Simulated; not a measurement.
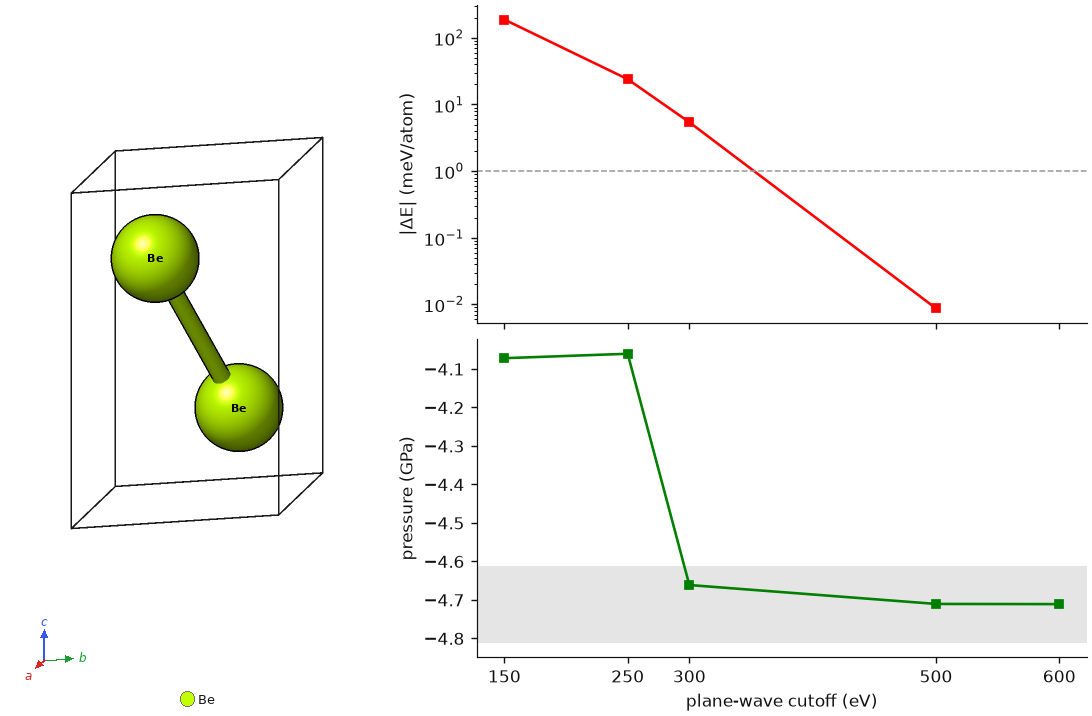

Beside the plot: the structure in its conventional cell.

Convergence test: the plane-wave cutoff (density cutoff scaled with it) is varied and all else is held.
System: Be (P6_3/mmc, 2 atoms in the cell).
Method: DFT, PBE, PAW with the program's default frozen-core files, scalar-relativistic; 20×20×11 k-mesh, Fermi–Dirac smearing of 0.05 eV.
ΔE is the free energy less its value at the largest setting, 600 eV.
Dashed lines or grey bands mark the tolerance: 1 meV/atom and 0.1 GPa.
The pressure holds the program's Pulay correction for the finite basis; without it, low cutoffs would be much further off.

> From which setting is the free energy converged to 1 meV/atom?

The free energy is within 1 meV/atom of the largest setting's value from 500 eV on. It is off by 190 meV/atom at 150 eV, 24 meV/atom at 250 eV and 5.4 meV/atom at 300 eV (always above it). The smaller bases give higher energies, which fall towards the limit as the basis grows.

> And the pressure, to 0.1 GPa?

The pressure is within 0.1 GPa of the largest setting's value from 300 eV on. It is −4.07 GPa at 150 eV, −4.06 GPa at 250 eV and −4.71 GPa at 600 eV.

Time and hardware: 5 timed runs behind this (inputs of 2 atoms) needed 1.4 to 2.6 s of wall time each (median 1.8 s), on one thread of AMD EPYC 7R43 (Zen 3). Launch command: `dft run input.yaml --threads 1 --pin off --max-ram 2048MiB --backend cpu --events-out ev --progress --plain --runs-dir out`. The hosts were shared with other jobs. The program was a development build.
